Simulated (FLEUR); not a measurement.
## A series of single points on HfC

System: HfC (P6₃/mmc, 4 atoms in the cell).
Method: Kohn-Sham DFT of a periodic cell, LDA, all-electron, no spin polarisation (FLEUR MaX-R8.1 (later development tree)).

The 5 runs differ only in the geometry, by an even scaling of the cell at fixed fractional positions. The structure derives from a Materials Project entry.

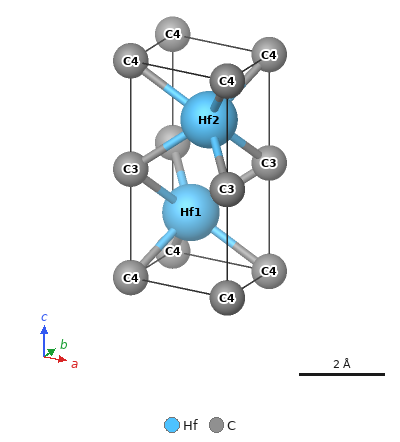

Figure 1. The structure of run 3 (ball-and-stick view of the cell of the calculation, seen slightly off an axis; atoms are numbered from 1 in the order of the input). An atom can appear more than once, as a periodic image.

**Input of run 3**
```
<?xml version="1.0" encoding="UTF-8" standalone="no"?>
<fleurInput fleurInputVersion="0.39">
   <comment>
      HfC                                                                                                 
   </comment>
   <calculationSetup>
      <cutoffs Kmax="4.77" Gmax="14.8" GmaxXC="14.8" numbands="0"/>
      <scfLoop itmax="60" minDistance="0.00001" maxIterBroyd="15" imix="Anderson" alpha="0.05" precondParam="0.0" spinf="2.0" sdNocoIR="T"/>
      <coreElectrons ctail="T" frcor="F" kcrel="0" coretail_lmax="0"/>
      <xcFunctional name="vwn" relativisticCorrections="F"/>
      <magnetism jspins="1"/>
      <soc l_soc="F" theta="0.0" phi="0.0" spav="F"/>
      <expertModes spex="0" secvar="F"/>
      <geometryOptimization l_f="F" forcealpha="1.0" forcemix="BFGS" epsdisp="0.00001" epsforce="0.00001"/>
      <ldaU l_linMix="F" mixParam="0.05" spinf="1.0"/>
   </calculationSetup>
   <cell>
      <bzIntegration valenceElectrons="60.0" mode="hist" fermiSmearingEnergy="0.00183747">
         <kPointListSelection listName="default-1"/>
         <!-- k-points included here -->
         <xi:include xmlns:xi="http://www.w3.org/2001/XInclude" href="kpts.xml"> </xi:include>
      </bzIntegration>
      <!-- symmetry operations included here -->
      <xi:include xmlns:xi="http://www.w3.org/2001/XInclude" href="sym.xml"> </xi:include>
      <bulkLattice scale="1.0000000000">
         <bravaisMatrix>
            <row-1>    6.3171013115815597     0.0000000000000000     0.0000000000000000</row-1>
            <row-2>   -3.1585506556962937     5.4707702140468504     0.0000000000000000</row-2>
            <row-3>    0.0000000000000000     0.0000000000000000     9.8317045646221644</row-3>
         </bravaisMatrix>
      </bulkLattice>
   </cell>
   <atomSpecies>
      <species name="Hafnium (Hf)" element="Hf" atomicNumber="72">
         <mtSphere radius="2.44" gridPoints="833" logIncrement="0.016"/>
         <atomicCutoffs lmax="10" lnonsphr="10"/>
         <electronConfig flipSpins="F">
            <coreConfig>(1s1/2) (2s1/2) (2p1/2) (2p3/2) (3s1/2) (3p1/2) (3p3/2) (4s1/2) (3d3/2) (3d5/2) (4p1/2) (4p3/2) (4d3/2) (4d5/2)</coreConfig>
            <valenceConfig>(5s1/2) (5p1/2) (5p3/2) (6s1/2) (4f5/2) (4f7/2) (5d3/2) (5d5/2)</valenceConfig>
            <stateOccupation state="(5d3/2)" spinUp="0.400000" spinDown="0.400000"/>
            <stateOccupation state="(5d5/2)" spinUp="0.600000" spinDown="0.600000"/>
         </electronConfig>
         <energyParameters s="6" p="6" d="5" f="4"/>
         <lo type="SCLO" l="0" n="5" eDeriv="0"/>
         <lo type="SCLO" l="1" n="5" eDeriv="0"/>
         <lo type="SCLO" l="2" n="5" eDeriv="2"/>
         <lo type="SCLO" l="3" n="4" eDeriv="2"/>
      </species>
      <species name="Carbon (C)" element="C" atomicNumber="6">
         <mtSphere radius="1.51" gridPoints="517" logIncrement="0.02"/>
         <atomicCutoffs lmax="8" lnonsphr="8"/>
         <electronConfig flipSpins="F">
            <coreConfig>(1s1/2)</coreConfig>
            <valenceConfig>(2s1/2) (2p1/2) (2p3/2)</valenceConfig>
            <stateOccupation state="(2p1/2)" spinUp="0.333333" spinDown="0.333333"/>
            <stateOccupation state="(2p3/2)" spinUp="0.666667" spinDown="0.666667"/>
         </electronConfig>
         <energyParameters s="2" p="2" d="3" f="4"/>
         <lo type="SCLO" l="0" n="2" eDeriv="2"/>
         <lo type="SCLO" l="1" n="2" eDeriv="2"/>
         <lo type="SCLO" l="2" n="3" eDeriv="2"/>
      </species>
   </atomSpecies>
   <atomGroups>
      <atomGroup species="Hafnium (Hf)">
         <relPos label="                   1">1.000/3.000 -1.000/3.000 1.000/4.000</relPos>
         <relPos label="                   2">-1.000/3.000 1.000/3.000 -1.000/4.000</relPos>
         <force calculate="T" relaxXYZ="TTT"/>
      </atomGroup>
      <atomGroup species="Carbon (C)">
         <relPos label="                   3">.0000000000 .0000000000 1.000/2.000</relPos>
         <relPos label="                   4">.0000000000 .0000000000 .0000000000</relPos>
         <force calculate="T" relaxXYZ="TTT"/>
      </atomGroup>
   </atomGroups>
   <output dos="F" band="F" slice="F">
      <checks vchk="F" cdinf="F"/>
      <bandDOS minEnergy="-.5*Htr" maxEnergy="0.5*Htr" sigma="0.015" storeEVData="T"/>
      <vacuumDOS vacdos="F" integ="F" star="F" nstars="0" locx1="0.0" locy1="0.0" locx2="0.0" locy2="0.0" nstm="0" tworkf="0.0"/>
      <unfoldingBand unfoldBand="F" supercellX="1" supercellY="1" supercellZ="1"/>
      <plotting iplot="0" polar="F">
         <plot TwoD="T" vec1="  1.0  0.0  0.0" vec2="  0.0  1.0  0.0" vec3="  0.0  0.0  1.0" zero="  0.0  0.0  0.0" file="plot"/>
      </plotting>
      <chargeDensitySlicing numkpt="0" minEigenval="0.0" maxEigenval="0.0" nnne="0" pallst="F"/>
      <specialOutput eonly="F"/>
      <moessbauerParams electricFieldGradient="T" isomerShift="T" coreHyperfine="T" valenceHyperfine="T"/>
      <magneticCircularDichroism mcd="F" energyLo="-10.0" energyUp="0.0"/>
   </output>
  <!-- We include the file relax.xml here to enable relaxations (see documentation) -->
  <xi:include xmlns:xi="http://www.w3.org/2001/XInclude" href="relax.xml"> <xi:fallback/> </xi:include>
</fleurInput>
```

Command:
```bash
inpgen -f crystal.txt -profile fastHighL; fleur_MPI
```

Lattice vectors (Å) and fractional positions of run 3:
```
   3.342866    0.000000    0.000000
  -1.671433    2.895007    0.000000
   0.000000    0.000000    5.202714
Hf  0.333333  0.666667  0.250000
Hf  0.666667  0.333333  0.750000
C   0.000000  0.000000  0.500000
C   0.000000  0.000000  0.000000
```

Run 4 has the same physical settings and fractional positions; its lattice vectors (Å) are:
```
   3.386856    0.000000    0.000000
  -1.693428    2.933103    0.000000
   0.000000    0.000000    5.271179
```

**Results, with one run withheld**

```tsv
run	volume per atom (Å³)	free energy per atom, from the lowest run given (meV)
1	11.832	0.00
2	12.084	1.12
3	12.587	26.80
4	13.091	?
5	13.343	112.97
```

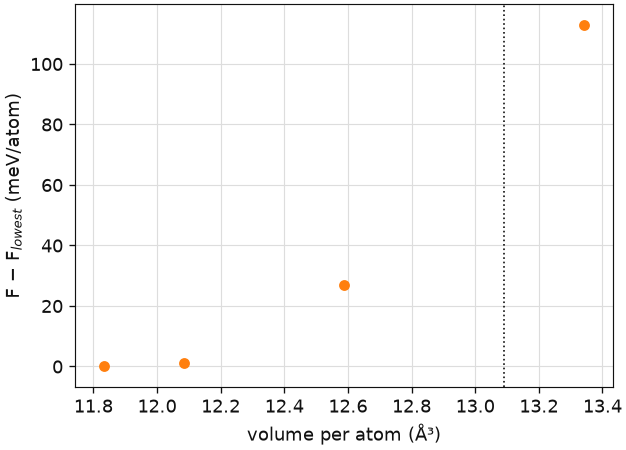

Figure 2. Free energy per atom of the runs given; the dotted line marks run 4.

What should run 4 give?

A quadratic polynomial in V^(−2/3) (the Birch–Murnaghan form), fitted to the 4 runs given, misses them by at most 0.02 meV per atom. With x = V^(−2/3) − 0.18626 Å⁻², it reads F = 16.339 − 6331.6 x + 5.9231e+05 x² (meV per atom). At run 4 it gives 78.74 meV per atom, and the run itself gives 78.74. The fit has its minimum at 11.923 Å³ per atom, where V d²F/dV² gives 260 GPa. Cell shape and fractional positions are held, so this is the stiffness under even scaling; the relaxed bulk modulus wasn't computed.

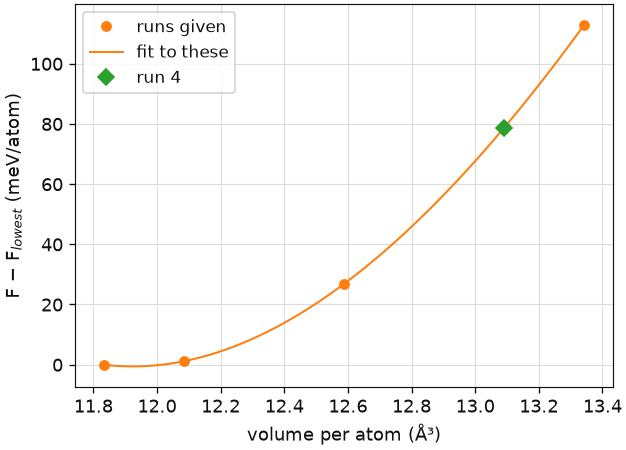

Figure 3. The fit and the withheld run.

**Output (run 4)**
```
Welcome to FLEUR        (www.flapw.de)
      MaX-Release 8.1          (www.max-centre.eu)

 ========== k-point set info ==========
 Selected k-point list: default-1
 k-point list type: mesh
 9 x 9 x 5
 Number of k points: 36

 ------------Calculation Setup---------------------------
 Number of MPI-tasks      :            1
 Number of PE/node        :            1
 Number of OMP-threads    :            1
 Most efficient MPI parallelization for:
           1           2           3           4           6           9          12          18          36
 Additional eigenvalue parallelization possible
 Number of basis functions:          799
 Approximate size of matrices (H+S) per k-point:         0.010 GB
 --------------------------------------------------------

 Iteration:     1   Distance:      23.77302974 me/bohr^3

 Iteration:     2   Distance:      19.25487570 me/bohr^3

 Iteration:     3   Distance:       7.82631231 me/bohr^3

 Iteration:     4   Distance:       6.70403212 me/bohr^3

 Iteration:     5   Distance:       3.23906853 me/bohr^3

 Iteration:     6   Distance:       0.89920415 me/bohr^3

 Iteration:     7   Distance:       0.38421512 me/bohr^3

 Iteration:     8   Distance:       0.10560373 me/bohr^3

 Iteration:     9   Distance:       0.05943802 me/bohr^3

 Iteration:    10   Distance:       0.01046117 me/bohr^3

 Iteration:    11   Distance:       0.00771183 me/bohr^3

 Iteration:    12   Distance:       0.00076637 me/bohr^3

 Iteration:    13   Distance:       0.00015255 me/bohr^3

 Iteration:    14   Distance:       0.00011983 me/bohr^3

 Iteration:    15   Distance:       0.00001039 me/bohr^3

 Iteration:    16   Distance:       0.00000901 me/bohr^3

 ********************************************************************
 Run finished successfully
 Stop message:
   all done
 ********************************************************************
```

Notes: Spin–orbit coupling is left out, which matters for Hf.

Timing: 5 timed runs behind this (LDA equation of state; inputs of 4 atoms) needed 1.7 to 2.5 min of wall time each (median 1.9 min), on one thread of Arm Neoverse V2. The hosts were shared with other jobs.
